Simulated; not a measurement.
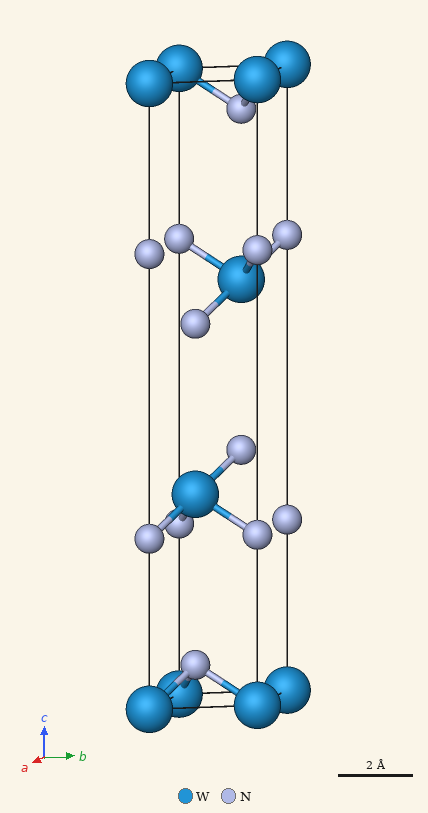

The image is a ball-and-stick drawing of a crystal, viewed slightly off an axis. One conventional unit cell is framed, with atoms on its boundary repeated. Cell: a = 3.02 Å, b = 3.02 Å, c = 17.09 Å, α = 90.00°, β = 90.00°, γ = 120.00°.

Provenance: a structure as deposited in the Crystallography Open Database. Earlier steps of the study, as a rule a relaxation of our own, may have changed the cell and positions, so they can lie some per cent off the listed ones. It went into a calculation with the program.

Q: Summary of the structure:

A: Formula: WN$_{2}$. Space group: R-3m (No. 166). Lattice: rhombohedral (trigonal R). In terms of structure types, this is cadmium chloride (CdCl₂) type. The cell comprises 3 formula units: 3 W, 6 N. The coordination shell of W holds six N in a distorted octahedral arrangement at about 2.0 Å. N bonds to three W in a trigonal pyramidal arrangement at about 2.0 Å. Not all metal-metal contacts are counted. The bonds build WN2 layers parallel to (001).

Electronic-structure method: DFT PBE, scalar-relativistic, plane waves, PAW. Parameters: a cutoff energy of 420 eV, k-points about 0.20 Å⁻¹ apart, Gaussian smearing of 0.02 eV, no spin polarisation.

Q: Predict the gap.

A: A semiconductor at this level, with a gap of 0.27 eV, indirect.

Q: How are the electrons shared out in a Bader analysis?

A: W +2.51 e; N -1.26 e.

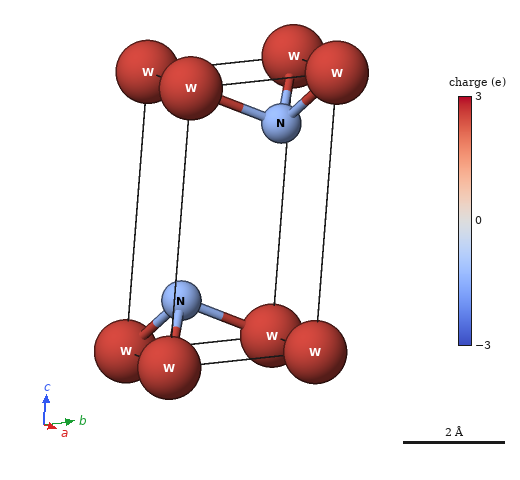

The atoms coloured by those charges. The run's cell of 3 atoms is drawn in a reduced setting, so axes and origin can differ from the first picture.

Q: Does this geometry sit at a stationary point of the energy?

A: Yes. All forces vanish to within 0.01 eV/Å. The pressure is 0.0 GPa, close to zero.

Timing: a run of the PBE single point behind this (3 atoms in its input) took 2.5 min on one thread of Intel Xeon at 2.5 GHz (Skylake/Cascade Lake), with a peak memory of 0.56 GiB. The command was `dft run input.yaml --threads 1 --pin off --max-ram 2560MiB --backend cpu --events-out ev --progress --plain --runs-dir out`. The host was shared with other jobs. The program was a development build.
